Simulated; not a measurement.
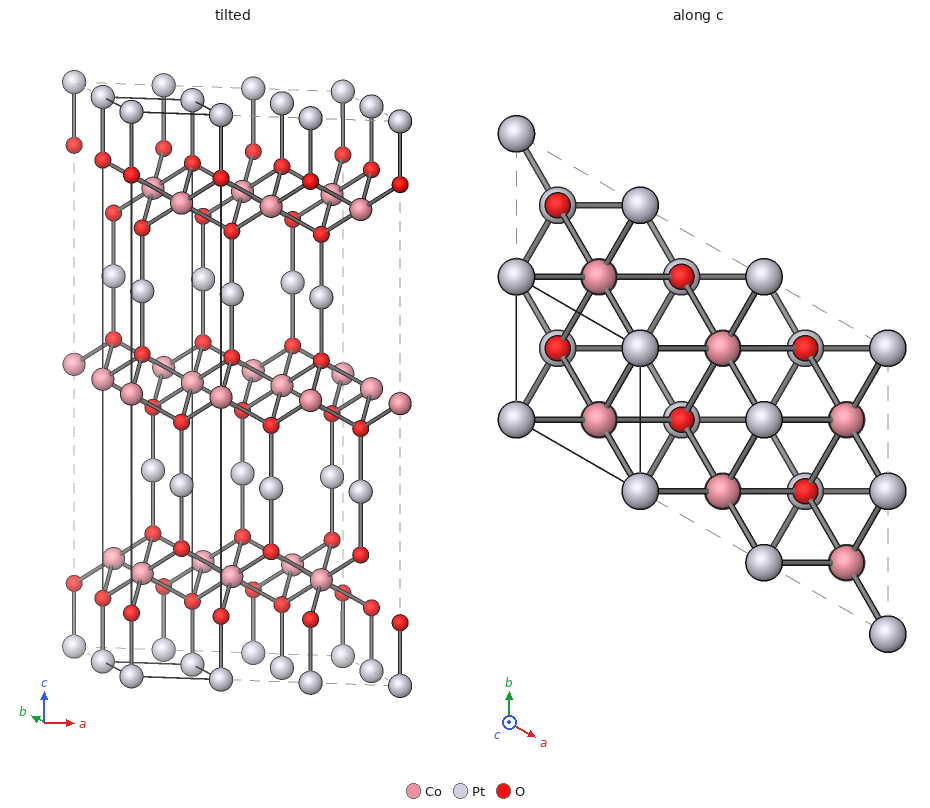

Drawn in the ball-and-stick manner and seen slightly off an axis and along the c axis. The solid box is one conventional unit cell, and 3×2×1 cells are shown. Cell: a = 2.858 Å, b = 2.858 Å, c = 17.900 Å, α = 90.00°, β = 90.00°, γ = 120.00°.

- Chemical formula CoPtO2.
- Symmetry: R-3m (No. 166), rhombohedral (trigonal R) lattice.
- The structure is of the kind named delafossite (3R) type.
- The cell holds 12 atoms (3 Co, 3 Pt, 6 O), Z = 3.
- Each Co atom is coordinated by six O in a distorted octahedral arrangement at about 1.9 Å. The Pt atoms are each bonded to two O in a linear arrangement at about 2.0 Å. The coordination shell of O holds three Co and one Pt in a distorted tetrahedral arrangement (about 1.9 Å to Co, 2.0 Å to Pt). Some metal-metal contacts may not be counted.
- The bonds build a three-dimensional framework.

The structure was taken from a structure listed in the Materials Project. Earlier steps of the study may have refined or changed the cell and positions. It went into a calculation with the program.

Cost: the PBE+U single point behind this (4 atoms in its input) took 3 min on one thread of Intel Xeon Platinum 8375C (Ice Lake), with a peak memory of 2.4 GiB. The host was shared, so the time is rough. The program was a development build.
